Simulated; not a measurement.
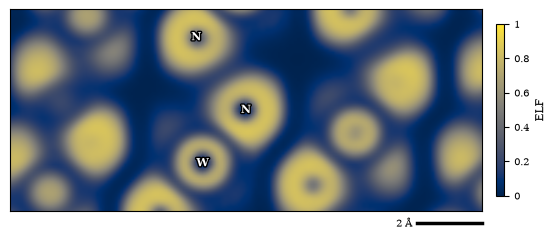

*WN2. ELF on the (111) plane of the conventional cell.*

Space group R-3m; not relaxed (largest force 1.3 eV/Å); computed pressure about −31 GPa in this cell.

The calculation used an electronic-structure code, DFT PBE+D3(BJ), scalar-relativistic, plane waves, PAW.

In a PAW calculation such maps are meaningful between the atoms, not at the nuclei.

What do the fields say about this system?

Answer.
- The plane passes through W and N nuclei.
- Atoms just off the plane (W, 0.4 Å away and N, 0.3 Å away) can leave unmarked features too.
- W–N (2.13 Å): the ELF peaks at about 0.80 in the valence shell of N, 0.6 Å from its nucleus, and is about 0.30 at the midpoint.
- The features right at W lie inside the PAW spheres, where the map follows smoothed inner orbitals and isn't to be read closely.

Time and hardware: the PBE+D3(BJ) single point behind this (3 atoms in its input) took 6.2 s (wall time) on one thread of AMD EPYC 9R45 (Zen 5), with a peak memory of 0.55 GiB. The host was shared, and the program was a development build.
